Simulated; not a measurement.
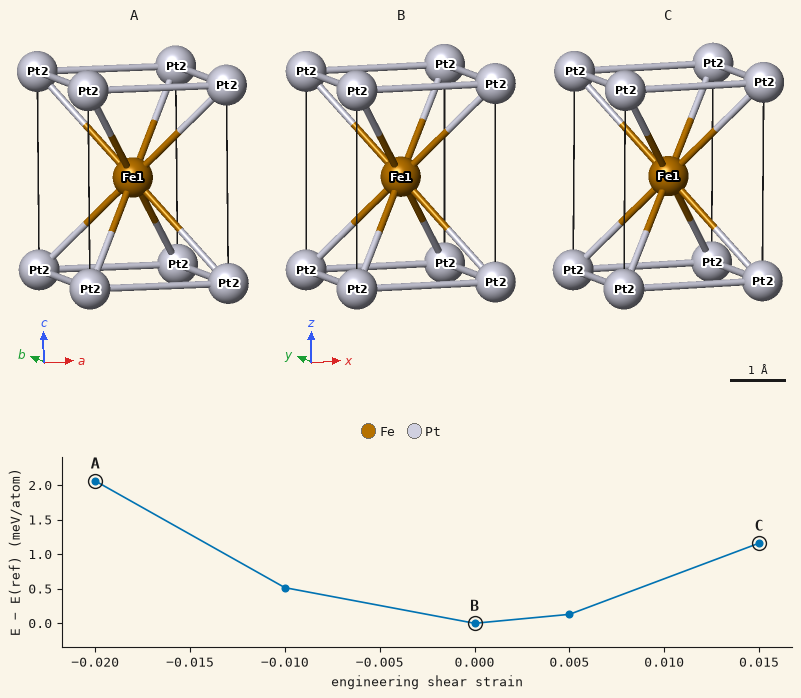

Energy scan for a crystal of FePt (P4/mmm), in which the cell is strained in shear in the xz plane, with the atoms kept at their fractional coordinates. x, y and z are the Cartesian axes of the input. The lettered frames are marked on the plot. The picture is a ball-and-stick view of the cell of the calculation, seen slightly off an axis.

Level of theory: DFT PBEsol, scalar-relativistic, plane waves, PAW. Set-up: plane-wave cutoff 420 eV; k-point mesh 18 × 18 × 14; occupations gaussian; smearing width 0.15 eV; collinear spin. Energies (free energies at the smearing named) are counted from the cell as listed in its source, which wasn't relaxed.

Q: Describe the profile.

A: Of the computed points the lowest is at the strain 0.00, 0.00 meV/atom. At the ends of the scan the energy is 2.06 meV/atom (−0.02) and 1.16 meV/atom (0.015). The unrelaxed reference is under a pressure of −4.5 GPa. The distortion takes the space group from P4/mmm to P2/m. At the strain −0.02 the cell of the drawing goes β 90.0° → 91.1°.

Time and hardware: 5 of the runs behind this (PBEsol single point; inputs of 2 atoms) took 27 to 79 s of wall time each (median 78 s), on one thread of Intel Xeon 6975P-C (Granite Rapids). The hosts were shared with other jobs. The program was a development build.
